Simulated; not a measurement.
# ZnSe: what the fields show

Input

```
crystal:
  lattice:
    - [0.0, 0.0, -4.8351856355]
    - [3.9550031951, 3.9550031951, 0.0]
    - [3.9550031951, -3.9550031951, 0.0]
  atoms:
    - { symbol: Zn, position: [0.0, 0.5060333134, 0.5045806121] }
    - { symbol: Zn, position: [0.0, -0.0060333134, -0.0045806121] }
    - { symbol: Zn, position: [0.0, 0.5125401487, -0.01399285] }
    - { symbol: Zn, position: [0.0, -0.0125401487, 0.51399285] }
    - { symbol: Se, position: [0.6987742972, 0.25, 0.75] }
    - { symbol: Se, position: [0.6987742972, 0.75, 0.25] }
    - { symbol: Se, position: [0.3283187681, 0.75, 0.75] }
    - { symbol: Se, position: [0.2741326375, 0.25, 0.25] }
basis:
  ecutwfc: 520.0
kpoints:
  mp_grid: { grid: [6, 6, 6] }
hamiltonian:
  xc: lda
  pseudopotentials: { kind: paw, paw: { folder: soft_1 } }
  dispersion: d3bj
scf:
  occupations: { method: gaussian, width: 0.05 }
output:
  forces: true
  stress: true
  eigenvalues: true
  write_density: true
  write_potential: true
  elf: true
  volumetric_format: npy
```

Command:

```sh
dft run input.yaml --threads 4 --pin off --max-ram 8192MiB --backend cpu --events-out ev --progress --plain --runs-dir out
```

Below, planes, directions and counts refer to the conventional cell (a = 5.59 Å, b = 4.84 Å, c = 5.59 Å, α = 90.00°, β = 90.00°, γ = 90.00°).

Space group P2; a point of a scan over the structure, not its minimum; a cell that goes back to a database of computed crystals (as listed there, or changed since), not necessarily the ambient phase; not relaxed (largest force 0.6 eV/Å); PAW files of the earlier set (soft_1).

These are results of an electronic-structure code, DFT LDA+D3(BJ), scalar-relativistic, plane waves, PAW, not measurements.

The density is the valence pseudo-density of a PAW calculation; it isn't the true density close to the nuclei.

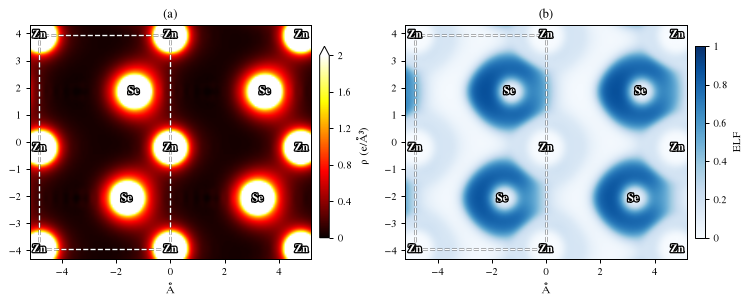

Figure 1. (a) valence electron density; (b) ELF on the (101) plane of the conventional cell.

Question: What do the fields say about this system?

Answer: Atoms in the plane: Zn and Se. Zn–Se (2.45 Å): ρ is about 0.45 e/Å³ halfway; the ELF is about 0.55 at the midpoint. The density dies away to nearly zero in the voids.

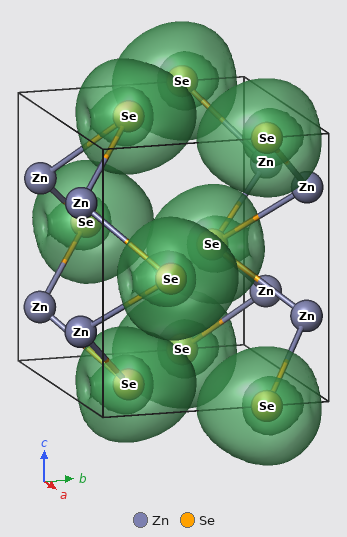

Figure 2. Isosurface of the electron localisation function at 0.65 (green), seen slightly off an axis. Only the valence region is drawn (cores and ρ < 0.01 e/Å³ removed). Sticks mark near contacts.

Question: Describe the localisation domains.

Answer: At this value the surface marks out four regions wrapped around Se (the valence shell of each), counted in one cell of 8 atoms. Any copies at cell faces, edges or corners count once. Profiles from the grid: Zn–Se (2.42 Å): the ELF is about 0.55 at the midpoint. Zn–Se (2.46 Å): the ELF is about 0.55 at the midpoint.

Question: Does the calculation give a band gap?

Answer: It is gapped, with a Kohn–Sham gap of 1.2 eV at the computed k-points, an upper bound to the gap of this method.

A run of the LDA+D3(BJ) single point behind this (8 atoms in its input) took 20 s on 4 threads of Intel Xeon 6975P-C (Granite Rapids), with a peak memory of 1.1 GiB. The host was shared, so the time is rough. The program was a development build.
